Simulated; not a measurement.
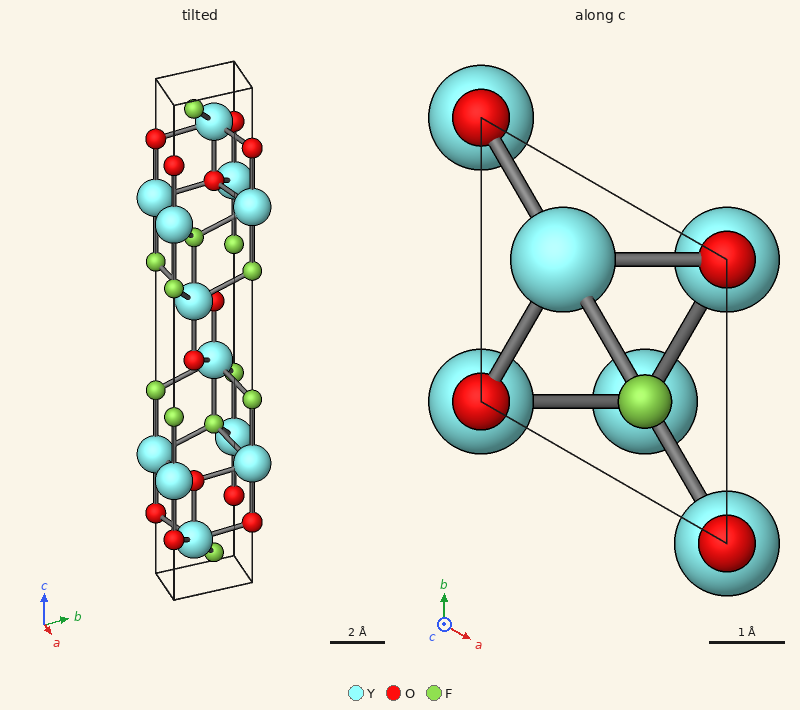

Ball-and-stick representation of a periodic structure, projected slightly off an axis and along the c axis. The edges of the conventional unit cell are marked.

YOF, space group R-3m (No. 166), a = 3.820 Å, b = 3.820 Å, c = 19.109 Å, α = 90.00°, β = 90.00°, γ = 120.00°. The structure was taken from a structure as deposited in the Crystallography Open Database. Earlier steps of the study may have refined or changed the cell and positions. The program was used for an electronic-structure calculation on it.

This one geometry was computed with an electronic-structure code (DFT, plane waves, PAW) at four levels of theory: r2SCAN, PBE, PBE with spin-orbit coupling and PBEsol.

Q: Which level gives the highest pressure at this volume, and what does that say about its equilibrium volume?

A: Highest: PBE (0.0 GPa) and PBE with spin-orbit coupling (0.0 GPa), which points to the largest equilibrium volume. Lowest, with the smallest volume: PBEsol (-5.2 GPa). Levels within 0.5 GPa of each other can't be told apart.

Q: How does the band gap change with the level of theory?

A: PBEsol: a gap of 4.89 eV, direct; PBE with spin-orbit coupling: a gap of 4.98 eV, direct; PBE: a gap of 4.98 eV, direct; r2SCAN: a gap of 5.45 eV, direct.

Q: Collect the results in a table.

A:
| level | cutoff (eV) | k-mesh of the run's cell | gap (eV) | pressure (GPa) |
| --- | --- | --- | --- | --- |
| r2SCAN | 500 | 6×6×6 | 5.45 | -3.0 |
| PBE | 420 | 6×6×6 | 4.98 | 0.0 |
| PBE with spin-orbit coupling | 420 | 6×6×6 | 4.98 | 0.0 |
| PBEsol | 420 | 6×6×6 | 4.89 | -5.2 |

Gaps are taken on the k-mesh, the band path or extra points of each run.

Wall-clock times with 6 atoms in the input: PBE single point, 58 s; PBEsol single point, 68 s; PBE single point with spin-orbit coupling, 97 s; r2SCAN single point, 2.1 min. They ran on one thread of Arm Neoverse V1 or Intel Xeon at 2.7 GHz. Launch command: `dft run input.yaml --threads 1 --pin off --max-ram 2560MiB --backend cpu --events-out ev --progress --plain --runs-dir out`. This isn't a like-for-like benchmark. The hosts were shared, so the times are rough. The program was a development build.
